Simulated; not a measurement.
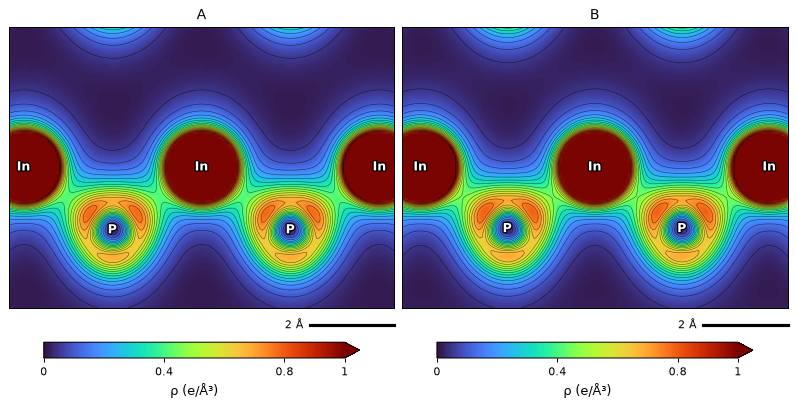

InP. The valence pseudo-density of two cells that differ in size, on the (101̄) plane of each (indices in the axes of the calculation cell), at one length scale and on one colour scale: A has 26.7 Å³ an atom and B 25.2.

Computed with Kohn-Sham DFT of a periodic cell, rPW86-PBE with rVV10, built-in PAW.

The density is the valence pseudo-density of a PAW calculation; it isn't the true density close to the nuclei.

The larger cell:

```
In P
1.0
     0.00000    2.98798    2.98798
     2.98798    0.00000    2.98798
     2.98798    2.98798    0.00000
In P
1 1
Direct
  0.00000 0.00000 0.00000
  0.75000 0.75000 0.75000
```

The smaller cell: a = 4.144 Å, b = 4.144 Å, c = 4.144 Å, α = 60.00°, β = 60.00°, γ = 60.00°.

### What changes from the larger cell to the smaller?

From the larger cell to the smaller, the shortest In–P contact goes from 2.59 to 2.54 Å, and the density at its midpoint from 0.42 to 0.45 e/Å³; the pressure goes from 0.1 to 4.1 GPa.

Time and hardware: two timed runs behind this (inputs of 2 atoms) needed 1.9 s of wall time each, on 2 threads of AMD EPYC 7B13 (Zen 3). The hosts were shared with other jobs. The program was a development build.
